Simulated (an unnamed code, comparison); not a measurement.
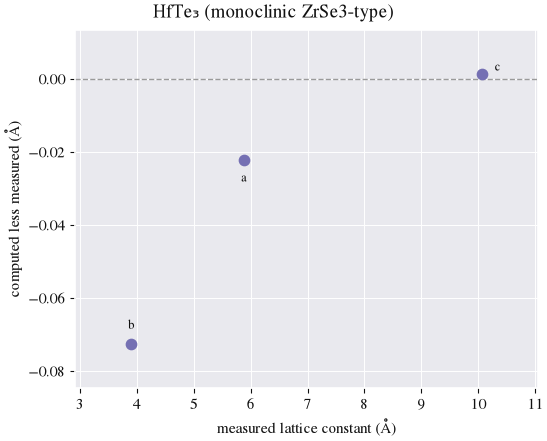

**Figure.** Comparison of calculated and measured values of the lattice constant for HfTe₃ (monoclinic ZrSe3-type), space group P2_1/m (No. 11). The deviations are plotted against the measured values.

The measurement: powder XRD, Rietveld; powder.

The mean deviation, computed less measured, is −0.03 Å and the mean absolute deviation 0.03 Å. The largest miss is that of b: 3.83 computed against 3.90 Å measured. The values, computed (measured): a 5.86 (5.88); b 3.83 (3.90); c 10.06 (10.06).

How it was computed, with the unnamed code: density functional and related methods for the ideal system with static nuclei, beside a published experiment.

method PBEsol; wave cutoff 420 eV; k mesh 6x10x4.

Note: about the measurement of a: measurement temperature not stated, presumably room temperature; same axis in the same setting; measured at room temperature, computed static; about the measurement of b: measurement temperature not stated, presumably room temperature; same axis along the chains; measured at room temperature, computed static; about the measurement of c: measurement temperature not stated, presumably room temperature; same layer-stacking axis in the same setting; measured at room temperature, computed static.

Notes kept with the whole set of runs made for this paper; some concern runs or levels that aren't shown here:
- The PBE+D3(BJ) cell is sensitive to the k mesh: b moves from 3.747 to 3.832 Å between the 4×6×2 mesh of the earlier, looser relaxation and the final 6×10×4 mesh; a still denser mesh was not tried.
- Cells, moduli and phonons were computed without spin-orbit coupling.

Cost: 7 of the runs behind this (unnamed code; inputs of 8 atoms) took 7.2 s to 5.9 min of wall time each (median 3.2 min), on 4 threads of Intel Xeon Platinum 8488C (Sapphire Rapids). Among them: PBE+D3(BJ) single point, 7.2 s; PBE+D3(BJ) cell relaxation (2 runs), 88 s to 4 min each; PBEsol cell relaxation, 3.1 min; PBE cell relaxation, 5.9 min. Each time covers all that its run computed. The hosts were shared with other jobs. The unnamed code was a development build.
